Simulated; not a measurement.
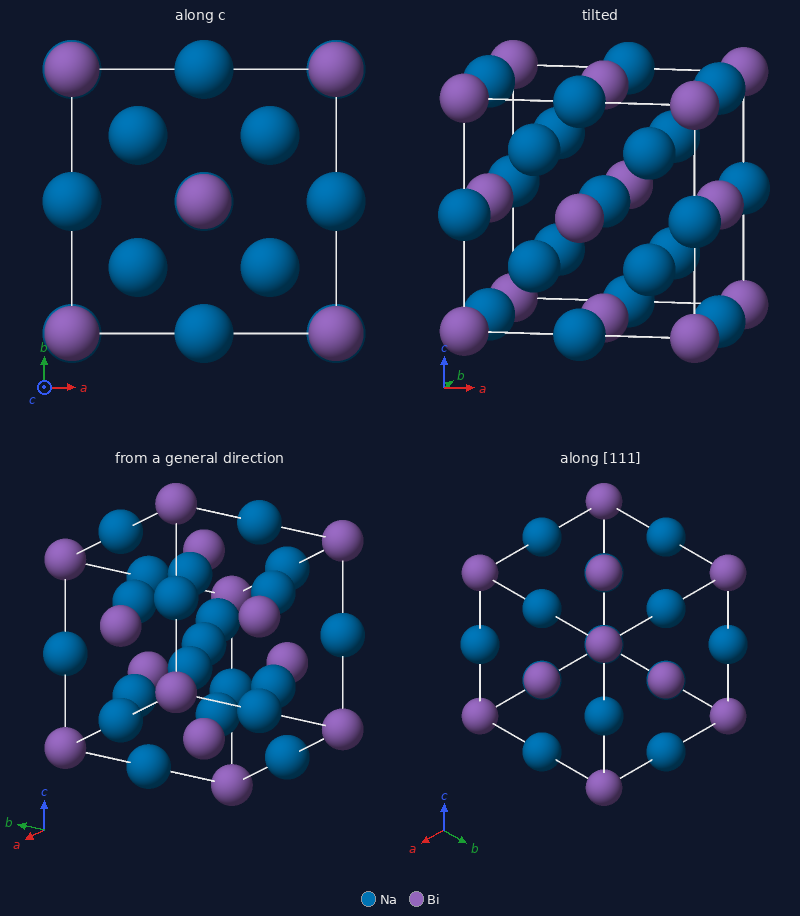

The image is a spheres-only drawing of a crystal, viewed along the c axis, slightly off an axis, from a general direction and along [111]. The frame is the conventional unit cell; atoms at its boundary are shown with their periodic copies.

Question: What is the chemical formula?

Answer: Na3Bi. The cell holds 12 Na, 4 Bi, counting shared atoms by their share.

Question: What lattice type does the structure have?

Answer: Face-centred cubic.

Question: What is the Hermann-Mauguin symbol of the space group?

Answer: Fm-3m (No. 225), with Na on 8c, Na on 4b and Bi on 4a.

Question: Which textbook structure type do you recognise?

Answer: D0₃ (BiF₃ or Fe₃Al type).

The cell started as a structure listed in the Materials Project. Earlier steps of the study may have refined or changed the cell and positions. The program was used for an electronic-structure calculation on it.

Time and hardware: the PBEsol single point behind this (4 atoms in its input) needed 2.2 s (wall time) on one thread (processor not recorded). The program was a development build.
